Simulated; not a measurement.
# Ga (P-1): notebook

The runs below take Ga through single point, with PBEsol.

Everything below comes from runs of the program. Logs are shortened: lines on timing, memory, paths and dates and some standing lists are left out, and cuts for length are marked.

### Step 1. Starting point

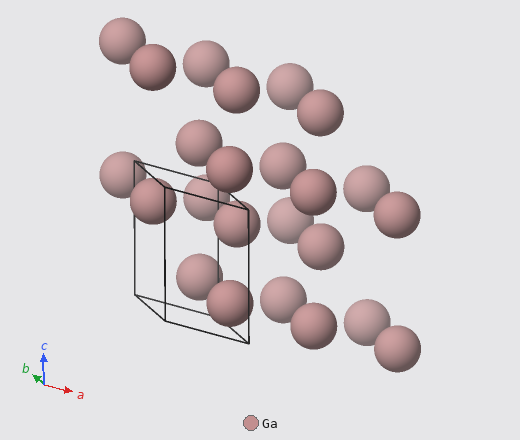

The structure, seen slightly off an axis (gallium pink).

This isn't the form of Ga at room conditions, which is orthorhombic.

### Step 2. Single point, PBEsol, 18.18 Å³/atom

File input.yaml:

```yaml
crystal:
  lattice:
    - [2.7784220849, -0.0555684417, 0.0]
    - [-0.0656321758, 3.28160879, 0.0]
    - [-1.3434310986, 0.026868622, 3.9902731763]
  atoms:
    - { symbol: Ga, position: [0.13459627, 0.75, 0.77016683] }
    - { symbol: Ga, position: [0.86540373, 0.25, 0.22983317] }
hamiltonian:
  xc: pbesol
  pseudopotentials: { kind: paw }
kpoints:
  mp_grid: { grid: [8, 7, 6] }
scf:
  occupations: { method: fermi_dirac, width: 0.05 }
output:
  forces: true
  stress: true
  eigenvalues: true
```

Potentials or basis: built-in PAW.

Launch:

```bash
dft run input.yaml --threads 2 --pin off --max-ram 5632MiB --backend cpu --events-out ev --progress --plain --runs-dir out
```

The log of the run:

```text
Warning: RAYON_NUM_THREADS=2 ignored (pool sized by the plan → 2); use --threads N
Engine: dft, x86_64-unknown-linux-gnu
Pseudopotentials: kind: paw
Pseudopotential: Ga, paw, valence charge 13, recommended cutoff 420 eV (normal), Ga.paw
Functional definition: PBEsol
  exchange = pbesol_x
  correlation = pbesol_c
Crystal: 2 atoms, lattice volume = 36.368 Å³
Basis set: ecut = 420 eV, 699 PW (Γ), exchange–correlation on 40×48×60 points (8 copies of the dense FFT grid, shifted against one another)
Bands: 17, of which v1, the nominal top of the filled ones, is band 13 counted from 1 (12 counted from 0)
Symmetry: 2 space group operations
Space group: P-1 (ITA 2), of the structure as read, at distance tolerance 3.3e-5 Å
k-points: 170 of 336
Non-local potential: Ga, projectors of the file, l = 0: 2, l = 1: 2, l = 2: 3, l = 3: 1
PAW form: soft (Blöchl's): semilocal exchange-correlation on the pseudo side does not see the compensation charge
PAW frozen core: Ga, regenerated for the run's functional, and the local potential with it (the file was generated under x = pbe(κ = 0.804, μ = 0.2195149727645171), c = pbe(β = 0.06672455060314922))
PAW one-centre angular grid: Ga, 590 points (default); XC on 64 Gauss nodes
Initial density: superposition of atomic densities (neutral atoms: chi_scale 0, normalization atom), corrected by the library's trained network
Initial wavefunctions: pseudopotential atomic-orbital guess
Functional: x = pbesol(κ = 0.804, μ = 0.12345679012345678), c = pbesol(β = 0.046)
SCF iter   1: F=—  HF=-7486.368254 eV  |F-HF|=—  |Δ(HF+E_count)|=         —  Δρ=2.49e-3  dr2=1.59e-3  ethr=1.77e-3  ⟨swp⟩=5.5  Hψ=13399  notcnv=0
preconditioner: auto → Kerker (q_TF=auto, 2.580 Å⁻¹)  [metal: Δε(μ)=0.012 eV  Ē_g=17.232 eV  σ=0.050 eV  W_gap=0.06  n_scr=12 (ndim 8)  ℏωp=31.4 eV  f_vac=0.000  D(μ)=1.03/eV (n_scr^D=4)]
SCF iter   2: F=—  HF=-7486.366920 eV  |F-HF|=—  |Δ(HF+E_count)|=   1.33e-3  Δρ=1.30e-3  dr2=5.81e-4  ethr=6.11e-6  ⟨swp⟩=2.1  Hψ=5983  notcnv=0
SCF iter   3: F=—  HF=-7486.366839 eV  |F-HF|=—  |Δ(HF+E_count)|=   8.16e-5  Δρ=4.87e-4  dr2=1.40e-4  ethr=2.23e-6  ⟨swp⟩=1.1  Hψ=2893  notcnv=0
SCF iter   4: F=—  HF=-7486.366804 eV  |F-HF|=—  |Δ(HF+E_count)|=   3.43e-5  Δρ=1.26e-4  dr2=9.98e-6  ethr=5.37e-7  ⟨swp⟩=2.0  Hψ=3276  notcnv=0
SCF iter   5: F=—  HF=-7486.366804 eV  |F-HF|=—  |Δ(HF+E_count)|=   4.82e-7  Δρ=7.77e-5  dr2=1.15e-6  ethr=3.84e-8  ⟨swp⟩=2.0  Hψ=5097  notcnv=0
SCF iter   6: F=—  HF=-7486.366803 eV  |F-HF|=—  |Δ(HF+E_count)|=   7.66e-7  Δρ=5.02e-5  dr2=3.63e-7  ethr=4.44e-9  ⟨swp⟩=2.0  Hψ=5100  notcnv=0
SCF iter   7: F=-7486.366803 eV  HF=-7486.366803 eV  |F-HF|=9.50e-8  |Δ(HF+E_count)|=   1.41e-7  Δρ=1.90e-5  dr2=5.73e-8  ethr=3.85e-10  ⟨swp⟩=3.1  Hψ=12094  notcnv=0
SCF 1 converged in 7 iterations: F = -7486.366803 eV  dr2 = 5.73e-8
SCF converged after 7 iterations
Free energy (F): -7486.366803 eV
Harris-Foulkes:  -7486.366803 eV  (|F-HF|=9.50e-8)
Internal energy: -7486.358579 eV  (E = F + TS)
E sigma→0 (E₀):  -7486.362691 eV
Entropy (-TS):   -0.008224 eV (-4.112 meV/atom)
Fermi energy:    10.124742 eV
--- Per-component energies (eV) ---
  E_band       = -64.692545
  E_kinetic    = 230.826842
  E_local      = -3565.705655  (includes V_loc(G=0)·N_el)
  E_nonlocal   = 847.084258
  E_hartree    = 1676.323958
  E_xc         = -138.187603
  E_vxc        = -117.358930  (∫ρ·V_xc dr)
  E_paw        = -3892.926972  (= ΣΔE_a)
  E_vpaw       = -812.205957  (= ΣTr[D̂ρ^β])
  E_aug_tail   = -0.000218  (compensation charges beyond the density's cutoff)
  E_ewald      = -2645.499146
  E_core_change = 1.725956  (= ΣΔE_core)
  E_smearing   = -0.008224  (= −TS)
  E_closure    = -0.000000  (closes the sum)
  Σ components = -7486.366803   (vs F -7486.366803, Δ=0.00e0)
--- Forces (eV/Å), atoms counted from 1 ---
  atom   1  Ga     0.00804673     0.00519969    -0.11064321
  atom   2  Ga    -0.00804673    -0.00519969     0.11064321
  max |Σ_I F_I| component: 0.00e0 eV/Å
--- Stress (GPa, compression-positive) ---
       -2.482237      -1.019144      -0.041549
       -1.019144       0.416834       1.186554
       -0.041549       1.186554       0.594524
  P = ⅓ Tr σ = -0.4903 GPa (-4.903 kbar)
--- Band table (eV; the first three rows and the last of 170) ---
  k-point 0: bands = ["-5.1171", "-5.1061", "-5.0502", "-5.0426", "-4.7825", "-4.7817", "-4.7248", "-4.7189", "-4.7128", "-4.5727", "-1.3951", "7.9274", "8.5599", "11.8323", "15.6143", "19.1939", "20.3350"]
  k-point 1: bands = ["-5.1289", "-5.0746", "-5.0639", "-4.9889", "-4.8136", "-4.7962", "-4.7319", "-4.7048", "-4.6912", "-4.6110", "-1.1343", "5.3729", "11.4342", "12.1361", "16.0051", "18.2797", "18.9186"]
  k-point 2: bands = ["-5.1636", "-5.0049", "-4.9870", "-4.9414", "-4.8480", "-4.8180", "-4.7849", "-4.7180", "-4.6844", "-4.6474", "-0.3564", "3.0077", "13.0150", "14.3415", "16.6091", "17.4150", "17.4852"]
  k-point 169: bands = ["-5.1066", "-5.0835", "-5.0038", "-4.9501", "-4.8336", "-4.8066", "-4.7335", "-4.7162", "-4.6068", "-4.5893", "6.2966", "7.6439", "7.7776", "9.1222", "11.0692", "12.3610", "15.6557"]
```

It took 3.9 s on 2 threads of Intel Xeon Platinum 8375C at 2.90GHz (Ice Lake), shared host; peak memory 0.42 GiB.

What came out:

| Quantity | Value |
| --- | --- |
| Free energy | -7486.3668 eV |
| Pressure | -0.5 GPa |
| Largest force | 0.111 eV/Å |
| Band gap on the k mesh | none (metal or under the smearing width) |

### Step 3. Single point, PBEsol, 18.19 Å³/atom

Edit input.yaml of step 2 so:

```diff
@@ -2,5 +2,5 @@
   lattice:
-    - [2.7784220849, -0.0555684417, 0.0]
-    - [-0.0656321758, 3.28160879, 0.0]
-    - [-1.3434310986, 0.026868622, 3.9902731763]
+    - [2.7784220849, -0.0277842208, 0.0]
+    - [-0.0328160879, 3.28160879, 0.0]
+    - [-1.3434310986, 0.013434311, 3.9902731763]
   atoms:
@@ -19 +19,5 @@
   eigenvalues: true
+  write_density: true
+  write_potential: true
+  elf: true
+  volumetric_format: npy
```

Potentials or basis: built-in PAW.

Launch:

```bash
dft run input.yaml --threads 2 --pin off --max-ram 5632MiB --backend cpu --events-out ev --progress --plain --runs-dir out
```

Run time: 5 s. Hardware: 2 threads of Intel Xeon Platinum 8375C at 2.90GHz (Ice Lake), shared host; peak memory 0.43 GiB.

It converged, with:

| Property | Result |
| --- | --- |
| Free energy | -7486.3634 eV |
| Pressure | -0.6 GPa |
| Largest force | 0.100 eV/Å |
| Band gap on the k mesh | none (metal or under the smearing width) |
